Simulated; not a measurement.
**SnS2: density, localisation and related maps**

Input

```
crystal:
  lattice:
    - [3.6758468805, 0.0, 0.0]
    - [-1.8379234402, 3.1833767789, 0.0]
    - [0.0, 0.0, 12.33894862]
  atoms:
    - { symbol: Sn, position: [0.33333333, 0.66666667, 0.62501007] }
    - { symbol: Sn, position: [0.66666667, 0.33333333, 0.12501007] }
    - { symbol: S, position: [0.66666667, 0.33333333, 0.74340412] }
    - { symbol: S, position: [0.33333333, 0.66666667, 0.24340412] }
    - { symbol: S, position: [0.0, 0.0, 0.00658781] }
    - { symbol: S, position: [0.0, 0.0, 0.50658781] }
basis:
  ecutwfc: 420
kpoints:
  mp_grid: { grid: [12, 12, 4] }
hamiltonian:
  xc: pbe
  dispersion: d3bj
scf:
  occupations: { method: gaussian, width: 0.02 }
output:
  forces: true
  stress: true
  eigenvalues: true
  populations: true
  write_density: true
  write_potential: true
  elf: true
  volumetric_format: npy
```

Run with:

```sh
dft run input.yaml --threads 1 --pin off --max-ram 2560MiB --backend cpu --events-out ev --progress --plain --runs-dir out
```

Below, planes, directions and counts refer to the conventional cell (a = 3.68 Å, b = 3.68 Å, c = 12.34 Å, α = 90.00°, β = 90.00°, γ = 120.00°).

Space group P6₃mc; a structure from a database of computed crystals, not necessarily the ambient phase.

These are results of DFT PBE+D3(BJ), scalar-relativistic, plane waves, PAW, not measurements.

In a PAW calculation such maps are meaningful between the atoms, not at the nuclei.

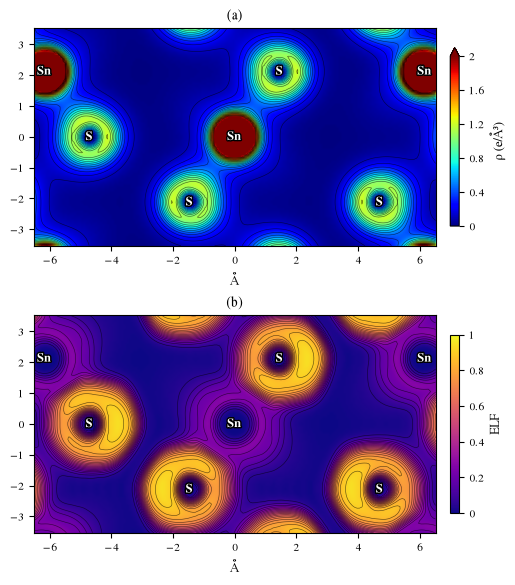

Figure 1. (a) valence charge density (pseudo); (b) ELF on the (110) plane of the conventional cell.

Read the bonding off the picture.

Answer. The plane passes through Sn and S nuclei.
Sn–S (2.58 Å): the density is about 0.44 e/Å³ at the midpoint; the ELF peaks at about 0.85 in the valence shell of S, 0.8 Å from its nucleus, and is about 0.55 at the midpoint.
Between the atoms the lowest density in this plane is 0.006 e/Å³.
The ELF also peaks beside S, away from the bonds: lone-pair regions.

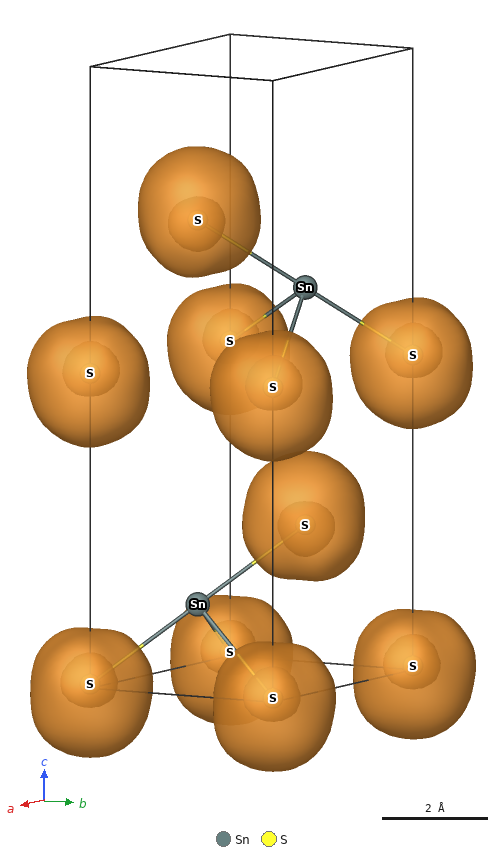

Figure 2. Isosurface of the electron localisation function at 0.7 (orange), seen at an oblique angle. Core shells and regions of very low density are left out. Sticks mark near contacts.

Where are the electrons localised?

Answer. The surface consists of four regions wrapped around S (the valence shell of each), counted in one cell of 6 atoms. Regions shared between cells count once.

Does the calculation make it a metal, or give it a gap?

Answer. It is gapped, with a Kohn–Sham gap of 1.4 eV on the k-point mesh, an upper bound to the gap of this method.

Time and hardware: the PBE+D3(BJ) single point behind this (6 atoms in its input) took 47 s on one thread of Intel Xeon at 2.7 GHz, with a peak memory of 0.49 GiB. The host was shared with other jobs. The program was a development build.
